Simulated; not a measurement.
The structure in question:

Space group Fm-3m (No. 225). a = 5.040 Å, b = 5.040 Å, c = 5.040 Å, α = 90.00°, β = 90.00°, γ = 90.00°
```json
{"atom": "Zr", "site": "4a", "symmetry": "m-3m", "x": "0.0000", "y": "0.0000", "z": "0.0000"}
{"atom": "S", "site": "4b", "symmetry": "m-3m", "x": "0.5000", "y": "0.0000", "z": "0.0000"}
```

### What does this file describe?

The structure is one of ZrS. The symmetry is that of Fm-3m (No. 225), on a face-centred cubic lattice. In terms of structure types, this is rock salt (NaCl type). Cell content 4 Zr, 4 S; Z = 4. Zr bonds to six S in an octahedral arrangement at 2.52 Å. The coordination shell of S holds six Zr in an octahedral arrangement at 2.52 Å. Not all metal-metal contacts are counted. The bonds build a three-dimensional framework.

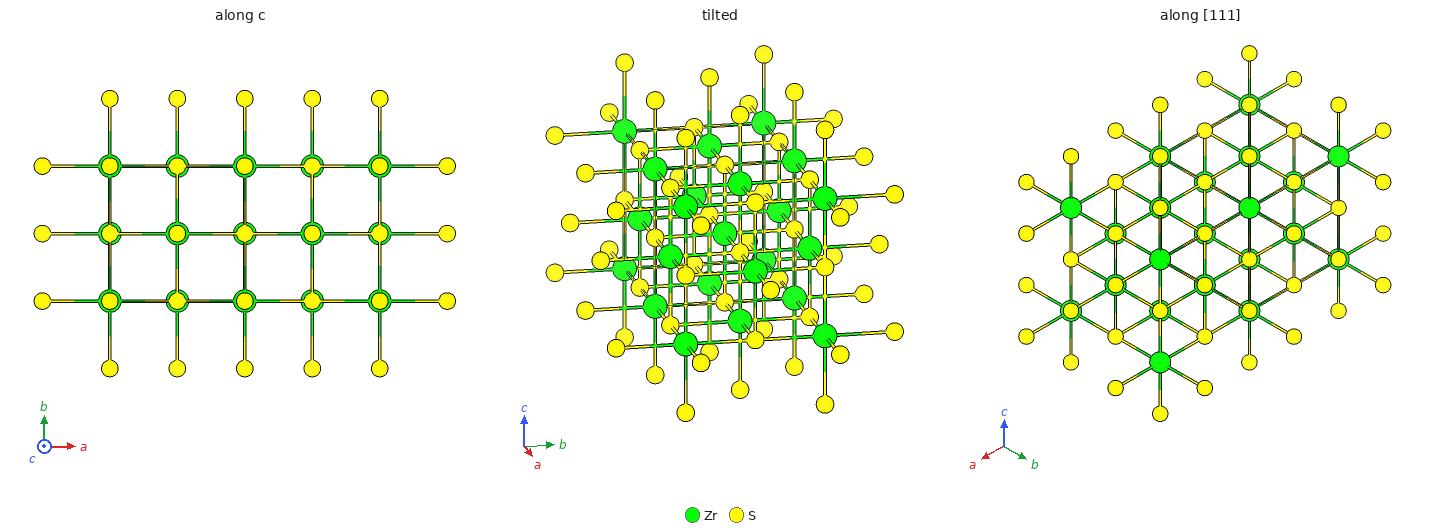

Ball-and-stick drawing of the structure, looking along the c axis, slightly off an axis and along [111]. Shown are 2×1×1 repeats of the conventional unit cell, one of them outlined in solid lines. Some neighbours outside the box are added.

Provenance: a structure as deposited in the Crystallography Open Database. The cell was then strained or its atoms displaced on purpose. The program was used for an electronic-structure calculation on it.

At this level of theory the run's own cell isn't at rest (compressed, at 13 GPa), so its distances can differ from those at equilibrium, the more so the softer the solid.

The PBEsol single point behind this (2 atoms in its input) needed 8.5 s on one thread of Intel Xeon at 2.5 GHz (Skylake/Cascade Lake), with a peak memory of 0.38 GiB. Command: `dft run input.yaml --threads 1 --pin off --max-ram 2560MiB --backend cpu --events-out ev --progress --plain --runs-dir out`. The host was shared, and the program was a development build.
